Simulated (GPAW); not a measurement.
# CsPbBr3 (Pm-3m) in GPAW: convergence with empty bands an atom in the response

Aim: find how far empty bands an atom in the response must go before the results for CsPbBr3 settle, at PBE. This setting moves, with any that are tied to it; all else stays.

Program: GPAW 26.7.0. These are calculated values, not measurements. Logs are shortened: lines on timing, memory, paths and dates and some standing lists are left out, and cuts for length are marked. The log counts tension as positive stress, the text compression.

### Step 1. Starting point

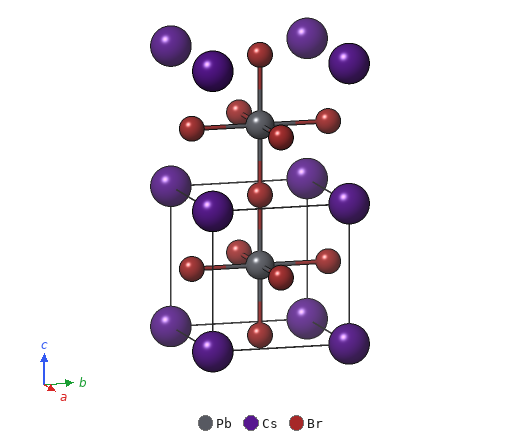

The structure, seen slightly off an axis (lead dark grey, caesium purple, bromine red).

Measurements of this composition are mostly on another form, of space group No. 62.

### Step 2. With empty bands an atom in the response 2

File run.py:

```python
import numpy as np
from ase.dft.bandgap import bandgap
from ase.io import read, write
from gpaw import GPAW, PW
from gpaw.response.df import DielectricFunction

atoms = read('CsPbBr3.xyz')

calc = GPAW(mode=PW(450),
            xc='PBE',
            kpts={'size': (4, 4, 4), 'gamma': True},
            occupations={'name': 'fermi-dirac', 'width': 0.001},
            nbands=37,
            convergence={'density': 1e-06},
            maxiter=150,
            txt='gpaw.txt')
atoms.calc = calc
energy = atoms.get_potential_energy()
calc.write('gs.gpw')
write('result.traj', atoms)
print(f'Energy: {energy:.6f} eV')
print('Fermi level:', round(calc.get_fermi_level(), 4), 'eV')
print(f'Gap: {bandgap(calc)[0]:.4f} eV, direct: {bandgap(calc, direct=True)[0]:.4f} eV')

for size in [(7, 7, 7)]:
    name = 'x'.join(str(n) for n in size)
    dense = calc.fixed_density(kpts={'size': size, 'gamma': True},
                               nbands=38, convergence={'bands': 32, 'eigenstates': 1e-7},
                               update_fermi_level=True, txt=f'dense-{name}.txt')
    dense.write(f'{name}.gpw', mode='all')
    df = DielectricFunction(f'{name}.gpw', frequencies=np.array([0.0]), hilbert=False, eta=0.001,
                            ecut=80, nbands=32, intraband=False, txt=f'df-{name}.txt')
    for xc in ['RPA']:
        for direction in ['x', 'y', 'z', [0, 1, 1], [1, 0, 1], [1, 1, 0]]:
            e0, e = df.get_macroscopic_dielectric_constant(xc=xc, direction=direction)
            print(f'{name} {xc} {direction}: {e0:.4f} without, {e:.4f} with local fields')
```

File CsPbBr3.xyz:

```xyz
5
Lattice="5.8700000000 0.0000000000 0.0000000000 0.0000000000 5.8700000000 0.0000000000 0.0000000000 0.0000000000 5.8700000000" Properties=species:S:1:pos:R:3 pbc="T T T"
Pb     2.9350000000      2.9350000000      2.9350000000
Cs     0.0000000000      0.0000000000      0.0000000000
Br     2.9350000000      2.9350000000      0.0000000000
Br     2.9350000000      0.0000000000      2.9350000000
Br     0.0000000000      2.9350000000      2.9350000000
```

Potentials or basis: GPAW PAW data sets (gpaw-data 1.2.1), pw.

Started as:

```bash
$ OMP_NUM_THREADS=1 python run.py
```

Wall time 1.7 min (1 thread of Intel Xeon Platinum 8375C at 2.90GHz (Ice Lake), shared host); peak memory 0.52 GiB.

What came out:

| Quantity | Value |
| --- | --- |
| Free energy | -15.9189 eV |
| Band gap on the k mesh | 1.47 eV, direct |
| Electronic dielectric tensor (diagonal) | 4.03 |

### Step 3. With empty bands an atom in the response 3

Changes to run.py since step 2:

```diff
@@ -27,3 +27,3 @@
     dense = calc.fixed_density(kpts={'size': size, 'gamma': True},
-                               nbands=38, convergence={'bands': 32, 'eigenstates': 1e-7},
+                               nbands=43, convergence={'bands': 37, 'eigenstates': 1e-7},
                                update_fermi_level=True, txt=f'dense-{name}.txt')
@@ -31,3 +31,3 @@
     df = DielectricFunction(f'{name}.gpw', frequencies=np.array([0.0]), hilbert=False, eta=0.001,
-                            ecut=80, nbands=32, intraband=False, txt=f'df-{name}.txt')
+                            ecut=80, nbands=37, intraband=False, txt=f'df-{name}.txt')
     for xc in ['RPA']:
```

CsPbBr3.xyz is that of step 2.

Potentials or basis: GPAW PAW data sets (gpaw-data 1.2.1), pw.

Started as:

```bash
$ OMP_NUM_THREADS=1 python run.py
```

Run time: 2.4 min. Hardware: 1 thread of Intel Xeon Platinum 8375C at 2.90GHz (Ice Lake), shared host; peak memory 0.53 GiB.

What came out:

```
Free energy                             : -15.9189 eV
Band gap on the k mesh                  : 1.47 eV, direct
Electronic dielectric tensor (diagonal) : 4.22
```

### Step 4. With empty bands an atom in the response 5

Changes to run.py since step 3:

```diff
@@ -27,3 +27,3 @@
     dense = calc.fixed_density(kpts={'size': size, 'gamma': True},
-                               nbands=43, convergence={'bands': 37, 'eigenstates': 1e-7},
+                               nbands=53, convergence={'bands': 47, 'eigenstates': 1e-7},
                                update_fermi_level=True, txt=f'dense-{name}.txt')
@@ -31,3 +31,3 @@
     df = DielectricFunction(f'{name}.gpw', frequencies=np.array([0.0]), hilbert=False, eta=0.001,
-                            ecut=80, nbands=37, intraband=False, txt=f'df-{name}.txt')
+                            ecut=80, nbands=47, intraband=False, txt=f'df-{name}.txt')
     for xc in ['RPA']:
```

CsPbBr3.xyz is that of step 3.

Started as:

```bash
$ OMP_NUM_THREADS=1 python run.py
```

Run time: 3.4 min. Hardware: 1 thread of Intel Xeon Platinum 8375C at 2.90GHz (Ice Lake), shared host; peak memory 0.55 GiB.

What came out:

* Free energy: -15.9189 eV
* Band gap on the k mesh: 1.47 eV, direct
* Electronic dielectric tensor (diagonal): 4.30

### Step 5. With empty bands an atom in the response 8

Changes to run.py since step 4:

```diff
@@ -27,3 +27,3 @@
     dense = calc.fixed_density(kpts={'size': size, 'gamma': True},
-                               nbands=53, convergence={'bands': 47, 'eigenstates': 1e-7},
+                               nbands=68, convergence={'bands': 62, 'eigenstates': 1e-7},
                                update_fermi_level=True, txt=f'dense-{name}.txt')
@@ -31,3 +31,3 @@
     df = DielectricFunction(f'{name}.gpw', frequencies=np.array([0.0]), hilbert=False, eta=0.001,
-                            ecut=80, nbands=47, intraband=False, txt=f'df-{name}.txt')
+                            ecut=80, nbands=62, intraband=False, txt=f'df-{name}.txt')
     for xc in ['RPA']:
```

CsPbBr3.xyz is that of step 4.

Started as:

```bash
$ OMP_NUM_THREADS=1 python run.py
```

It took 3.3 min on 1 thread of Intel Xeon Platinum 8375C at 2.90GHz (Ice Lake), shared host; peak memory 0.59 GiB.

The run converged. Its results:

* Free energy: -15.9189 eV
* Band gap on the k mesh: 1.47 eV, direct
* Electronic dielectric tensor (diagonal): 4.31

### Step 6. With empty bands an atom in the response 12

Changes to run.py since step 5:

```diff
@@ -27,3 +27,3 @@
     dense = calc.fixed_density(kpts={'size': size, 'gamma': True},
-                               nbands=68, convergence={'bands': 62, 'eigenstates': 1e-7},
+                               nbands=88, convergence={'bands': 82, 'eigenstates': 1e-7},
                                update_fermi_level=True, txt=f'dense-{name}.txt')
@@ -31,3 +31,3 @@
     df = DielectricFunction(f'{name}.gpw', frequencies=np.array([0.0]), hilbert=False, eta=0.001,
-                            ecut=80, nbands=62, intraband=False, txt=f'df-{name}.txt')
+                            ecut=80, nbands=82, intraband=False, txt=f'df-{name}.txt')
     for xc in ['RPA']:
```

CsPbBr3.xyz is that of step 5.

Potentials or basis: GPAW PAW data sets (gpaw-data 1.2.1), pw.

Started as:

```bash
$ OMP_NUM_THREADS=1 python run.py
```

Run time: 4.7 min. Hardware: 1 thread of Intel Xeon Platinum 8375C at 2.90GHz (Ice Lake), shared host; peak memory 0.65 GiB.

Results (log left out):

```
Free energy                             : -15.9189 eV
Band gap on the k mesh                  : 1.47 eV, direct
Electronic dielectric tensor (diagonal) : 4.32
```

### Step 7. With empty bands an atom in the response 18

Changes to run.py since step 6:

```diff
@@ -27,3 +27,3 @@
     dense = calc.fixed_density(kpts={'size': size, 'gamma': True},
-                               nbands=88, convergence={'bands': 82, 'eigenstates': 1e-7},
+                               nbands=118, convergence={'bands': 112, 'eigenstates': 1e-7},
                                update_fermi_level=True, txt=f'dense-{name}.txt')
@@ -31,3 +31,3 @@
     df = DielectricFunction(f'{name}.gpw', frequencies=np.array([0.0]), hilbert=False, eta=0.001,
-                            ecut=80, nbands=82, intraband=False, txt=f'df-{name}.txt')
+                            ecut=80, nbands=112, intraband=False, txt=f'df-{name}.txt')
     for xc in ['RPA']:
```

CsPbBr3.xyz is that of step 6.

Started as:

```bash
$ OMP_NUM_THREADS=1 python run.py
```

It took 7.7 min on 1 thread of Intel Xeon Platinum 8375C at 2.90GHz (Ice Lake), shared host; peak memory 0.71 GiB.

Results (log left out):

| Quantity | Value |
| --- | --- |
| Free energy | -15.9189 eV |
| Band gap on the k mesh | 1.47 eV, direct |
| Electronic dielectric tensor (diagonal) | 4.32 |

### Step 8. With empty bands an atom in the response 26

Changes to run.py since step 7:

```diff
@@ -27,3 +27,3 @@
     dense = calc.fixed_density(kpts={'size': size, 'gamma': True},
-                               nbands=118, convergence={'bands': 112, 'eigenstates': 1e-7},
+                               nbands=158, convergence={'bands': 152, 'eigenstates': 1e-7},
                                update_fermi_level=True, txt=f'dense-{name}.txt')
@@ -31,3 +31,3 @@
     df = DielectricFunction(f'{name}.gpw', frequencies=np.array([0.0]), hilbert=False, eta=0.001,
-                            ecut=80, nbands=112, intraband=False, txt=f'df-{name}.txt')
+                            ecut=80, nbands=152, intraband=False, txt=f'df-{name}.txt')
     for xc in ['RPA']:
```

CsPbBr3.xyz is that of step 7.

Potentials or basis: GPAW PAW data sets (gpaw-data 1.2.1), pw.

Started as:

```bash
$ OMP_NUM_THREADS=1 python run.py
```

gpaw.txt:

```text
__  _  _
 | _ |_)|_||  |
 |__||  | ||/\| - 26.7.0

Input parameters:
  mode=PW(ecut=450.00000000000006),
  convergence={'density': 1e-06},
  kpts=MonkhorstPack(size=(4, 4, 4), gamma=True),
  maxiter=150,
  nbands=37,
  occupations=Occupations(name='fermi-dirac', width=0.001),
  xc=XC(name='PBE')

Diagonalizing LCAO Hamiltonian
Converting LCAO to pw mode
     .-------------.
    /|             |
   / |             |
  /  |             |
 *   |             |
 |   |             |
 | Br|    Pb       |
 |   .-------------.
 |  /   Br        /
 | /      Br     /
 |/             /
 Cs------------*

Atoms  # Å, Bohr magnetons
|   | symbol |        x |        y |        z |    initial magnetic moments |
|---|--------|----------|----------|----------|-----------------------------|
| 0 |     Pb | 2.935000 | 2.935000 | 2.935000 | ( 0.0000,  0.0000,  0.0000) |
| 1 |     Cs | 0.000000 | 0.000000 | 0.000000 | ( 0.0000,  0.0000,  0.0000) |
| 2 |     Br | 2.935000 | 2.935000 | 0.000000 | ( 0.0000,  0.0000,  0.0000) |
| 3 |     Br | 2.935000 | 0.000000 | 2.935000 | ( 0.0000,  0.0000,  0.0000) |
| 4 |     Br | 0.000000 | 2.935000 | 2.935000 | ( 0.0000,  0.0000,  0.0000) |

Unit cell  # Å
| periodic |        x |        y |        z |  lengths |    angles |
|----------|----------|----------|----------|----------|-----------|
|      yes | 5.870000 | 0.000000 | 0.000000 | 5.870000 | 90.000000 |
|      yes | 0.000000 | 5.870000 | 0.000000 | 5.870000 | 90.000000 |
|      yes | 0.000000 | 0.000000 | 5.870000 | 5.870000 | 90.000000 |

Number of symmetries: 48
Symmetry operations  # r_c * U_cc + t_c -> r_c
|    | kind |            matrix            |
|----|------|------------------------------|
|  0 |  E   |  1, 0, 0,  0, 1, 0,  0, 0, 1 |
|  1 |  σ   |  1, 0, 0,  0, 1, 0,  0, 0,-1 |
|  2 |  σ   |  1, 0, 0,  0, 0, 1,  0, 1, 0 |
|  3 |  C4  |  1, 0, 0,  0, 0, 1,  0,-1, 0 |
|  4 |  C4  |  1, 0, 0,  0, 0,-1,  0, 1, 0 |
|  5 |  σ   |  1, 0, 0,  0, 0,-1,  0,-1, 0 |
|  6 |  σ   |  1, 0, 0,  0,-1, 0,  0, 0, 1 |
|  7 |  C2  |  1, 0, 0,  0,-1, 0,  0, 0,-1 |
|  8 |  σ   |  0, 1, 0,  1, 0, 0,  0, 0, 1 |
|  9 |  C2  |  0, 1, 0,  1, 0, 0,  0, 0,-1 |
| 10 |  C3  |  0, 1, 0,  0, 0, 1,  1, 0, 0 |
| 11 |  S6  |  0, 1, 0,  0, 0, 1, -1, 0, 0 |
| 12 |  S6  |  0, 1, 0,  0, 0,-1,  1, 0, 0 |
| 13 |  C3  |  0, 1, 0,  0, 0,-1, -1, 0, 0 |
| 14 |  C4  |  0, 1, 0, -1, 0, 0,  0, 0, 1 |
| 15 |  S4  |  0, 1, 0, -1, 0, 0,  0, 0,-1 |
| 16 |  C3  |  0, 0, 1,  1, 0, 0,  0, 1, 0 |
| 17 |  S6  |  0, 0, 1,  1, 0, 0,  0,-1, 0 |
| 18 |  σ   |  0, 0, 1,  0, 1, 0,  1, 0, 0 |
| 19 |  C4  |  0, 0, 1,  0, 1, 0, -1, 0, 0 |
| 20 |  C2  |  0, 0, 1,  0,-1, 0,  1, 0, 0 |
| 21 |  S4  |  0, 0, 1,  0,-1, 0, -1, 0, 0 |
| 22 |  S6  |  0, 0, 1, -1, 0, 0,  0, 1, 0 |
| 23 |  C3  |  0, 0, 1, -1, 0, 0,  0,-1, 0 |
| 24 |  S6  |  0, 0,-1,  1, 0, 0,  0, 1, 0 |
| 25 |  C3  |  0, 0,-1,  1, 0, 0,  0,-1, 0 |
| 26 |  C4  |  0, 0,-1,  0, 1, 0,  1, 0, 0 |
| 27 |  σ   |  0, 0,-1,  0, 1, 0, -1, 0, 0 |
| 28 |  S4  |  0, 0,-1,  0,-1, 0,  1, 0, 0 |
| 29 |  C2  |  0, 0,-1,  0,-1, 0, -1, 0, 0 |
| 30 |  C3  |  0, 0,-1, -1, 0, 0,  0, 1, 0 |
| 31 |  S6  |  0, 0,-1, -1, 0, 0,  0,-1, 0 |
| 32 |  C4  |  0,-1, 0,  1, 0, 0,  0, 0, 1 |
| 33 |  S4  |  0,-1, 0,  1, 0, 0,  0, 0,-1 |
| 34 |  S6  |  0,-1, 0,  0, 0, 1,  1, 0, 0 |
| 35 |  C3  |  0,-1, 0,  0, 0, 1, -1, 0, 0 |
| 36 |  C3  |  0,-1, 0,  0, 0,-1,  1, 0, 0 |
| 37 |  S6  |  0,-1, 0,  0, 0,-1, -1, 0, 0 |
| 38 |  σ   |  0,-1, 0, -1, 0, 0,  0, 0, 1 |
| 39 |  C2  |  0,-1, 0, -1, 0, 0,  0, 0,-1 |
| 40 |  σ   | -1, 0, 0,  0, 1, 0,  0, 0, 1 |
| 41 |  C2  | -1, 0, 0,  0, 1, 0,  0, 0,-1 |
| 42 |  C2  | -1, 0, 0,  0, 0, 1,  0, 1, 0 |
| 43 |  S4  | -1, 0, 0,  0, 0, 1,  0,-1, 0 |
| 44 |  S4  | -1, 0, 0,  0, 0,-1,  0, 1, 0 |
| 45 |  C2  | -1, 0, 0,  0, 0,-1,  0,-1, 0 |
| 46 |  C2  | -1, 0, 0,  0,-1, 0,  0, 0, 1 |
| 47 |  i   | -1, 0, 0,  0,-1, 0,  0, 0,-1 |

BZ-sampling:
  Number of BZ points: 64
  Number of IBZ points: 10

  Monkhorst-Pack size: [4, 4, 4]
  Monkhorst-Pack shift: [0.125, 0.125, 0.125]

K-points  # in reciprocal-cell coordinates
[... 25 lines left out ...]
  band:   1

Density:
  Valence electrons: 44.0
  Components: 1
  Grid points: [30 30 30]
  Charge: 0.0  # |e|

Potential:
  Grid points: [30 30 30]

species:
  Pb:
    name:    Lead
    Z:       82.0
    valence: 14
    core:    68
    charge:  0.0  # [|e|]
    compensation charges:
      type: gauss
      rc: 0.38  # [Å]
      lmax: 2
    cutoffs:
      filter: 2.36  # [Å]
      core: 2.43  # [Å]
    projectors
    | kind |    occ | energy [eV] | rcut [Å] |
    |------|--------|-------------|----------|
    |   6s |  2.000 |     -11.969 |    1.259 |
    |   6p |  2.000 |      -3.506 |    1.275 |
    |   5d | 10.000 |     -21.211 |    1.217 |
    |    s |        |      15.243 |    1.259 |
    |    p |        |      23.705 |    1.275 |
    |    d |        |       6.001 |    1.217 |

    Using partial waves for Pb as LCAO basis

  Cs:
    name:    Caesium
    Z:       55.0
    valence: 9
    core:    46
    charge:  0.0  # [|e|]
    compensation charges:
      type: gauss
      rc: 0.33  # [Å]
      lmax: 2
    cutoffs:
      filter: 2.06  # [Å]
      core: 2.51  # [Å]
    projectors
    | kind |    occ | energy [eV] | rcut [Å] |
    |------|--------|-------------|----------|
    |   5s |  2.000 |     -26.706 |    1.164 |
    |   6s |  1.000 |      -2.085 |    1.164 |
    |   5p |  6.000 |     -13.523 |    1.058 |
    |    p |        |      13.688 |    1.058 |
    |    d |        |       0.000 |    1.058 |

    Using partial waves for Cs as LCAO basis

  Br:
    name:    Bromine
    Z:       35.0
    valence: 7
    core:    28
    charge:  0.0  # [|e|]
    compensation charges:
      type: gauss
      rc: 0.35  # [Å]
      lmax: 2
    cutoffs:
      filter: 1.98  # [Å]
      core: 2.38  # [Å]
    projectors
    | kind |    occ | energy [eV] | rcut [Å] |
    |------|--------|-------------|----------|
    |   4s |  2.000 |     -20.121 |    1.111 |
    |   4p |  5.000 |      -7.861 |    1.111 |
    |    s |        |       7.091 |    1.111 |
    |    p |        |      19.351 |    1.111 |
    |    d |        |       0.000 |    1.111 |

    Using partial waves for Br as LCAO basis

Reference energy: -991781.283038  # eV

eigensolver:
  PPCG
  Converge bands: occupied
  niter=2

density mixing:
  MSR1-Mixer
  Pratt-step length: 0.05
  Maximum mixing coefficient: 0.75
  Old densities: 10
  SVD Regularization: 0.005
  Good broyden scale: 1.0
  Trust region scale: 1.0
  Backstep threshold: 4.0
  History deletion threshold: 6.0
  Fourier metric: weight=20.0, sigma=0.015

occupation numbers:
  Fermi-Dirac:
    width: 0.0010  # eV

poisson solver:
  ecut: 3600.0000000000005  # eV

xc functional:
  name: PBE with 2 nearest neighbor stencil

convergence criteria:
- Maximum integral of absolute [dens]ity change: 1e-06 electrons / valence electron
- Maximum [total energy] change in last 3 cyles: 0.0005 eV / valence electron
- Maximum integral of absolute [eigenst]ate change: 4e-08 eV^2 / valence electron
maximum number of iterations: 150

SCF iterations
|iter     | |      energy | eigst |  dens |
|---------|-|-------------|-------|-------|
|iter:   1| |  -16.448308 | -0.20 |       |
|iter:   2| |  -16.367521 | -1.99 | -1.28 |
|iter:   3| |  -15.924228 | -1.90 | -1.32 |
|iter:   4| |  -15.917063 | -3.45 | -1.83 |
|iter:   5| |  -15.918630c| -4.46 | -2.33 |
|iter:   6| |  -15.918849c| -5.15 | -2.96 |
|iter:   7| |  -15.918861c| -6.42 | -3.64 |
|iter:   8| |  -15.918864c| -7.09 | -4.03 |
|iter:   9| |  -15.918864c| -7.44c| -5.00 |
|iter:  10| |  -15.918864c| -7.92c| -5.58 |
|iter:  11| |  -15.918864c| -8.54c| -6.15c|

Converged in 11 steps
Energy contributions relative to reference atoms: (reference = -991781.283038)

Energy contributions:
  Kinetic:          35.918591
  Coulomb:         -35.439153
  Zero:             -0.164446
  External:          0.000000
  Xc:              -16.233856
  Entropy:          -0.000000
  Spinorbit:         0.000000
  ----------------------------
  Free energy:     -15.918864
  Extrapolated:    -15.918864

dipole moment: (-56.347345, -56.347345, -56.347345)  # |e|*Ang

Fermi level: 3.736
Eigenvalues  # (at kpt = [0.000, 0.000, 0.000])
| band index |      eig [eV] | occ [0-2] |
|------------|---------------|-----------|
|          0 |       -18.817 |     2.000 |
|        ... |               |           |
|         14 |        -1.711 |     2.000 |
|         15 |        -1.711 |     2.000 |
|         16 |         0.473 |     2.000 |
|         17 |         0.473 |     2.000 |
|         18 |         0.473 |     2.000 |
|         19 |         0.590 |     2.000 |
[... 8 lines left out ...]
|         28 |         8.643 |     0.000 |
|         29 |         8.643 |     0.000 |
|        ... |               |           |
|         36 |        12.678 |     0.000 |

Gap: 1.467 eV
Transition (v -> c):
  (s=0, k=9, n=21, [0.50, 0.50, 0.50]) -> (s=0, k=9, n=22, [0.50, 0.50, 0.50])
No difference between direct/indirect transitions
# Writing to gs.gpw (mode='')
```

It took 14 min on 1 thread of Intel Xeon Platinum 8375C at 2.90GHz (Ice Lake), shared host; peak memory 0.8 GiB.

What came out:

```
Free energy                             : -15.9189 eV
Band gap on the k mesh                  : 1.47 eV, direct
Electronic dielectric tensor (diagonal) : 4.33
```

### Step 9. Summary

```
empty bands an atom in the response  dielectric constant  SCF cycles  CPU time (s)  peak memory (GiB)
                                  2                4.031          11           100               0.52
                                  3                4.223          11           150               0.53
                                  5                4.297          11           200               0.55
                                  8                4.309          11           200               0.59
                                 12                4.315          11           280               0.65
                                 18                4.321          11           460               0.71
                                 26                4.325          11           830                0.8
```

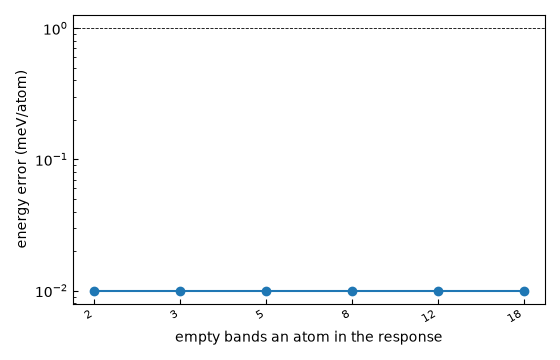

Size of the energy error against the tightest run, which is left out; errors under 0.01 meV/atom are drawn at 0.01, and the dashed line marks 1 meV/atom.

Against the tightest run, the dielectric constant stays within 0.05 from 5 on. The tightest run that finished is the yardstick and may itself not be fully converged.

Caveats: the long-wavelength limit can be off by a per cent or two; spin-orbit coupling is left out, which moves the levels of the heavy elements; an odd mesh through Γ misses points on the zone boundary, where band edges often lie.
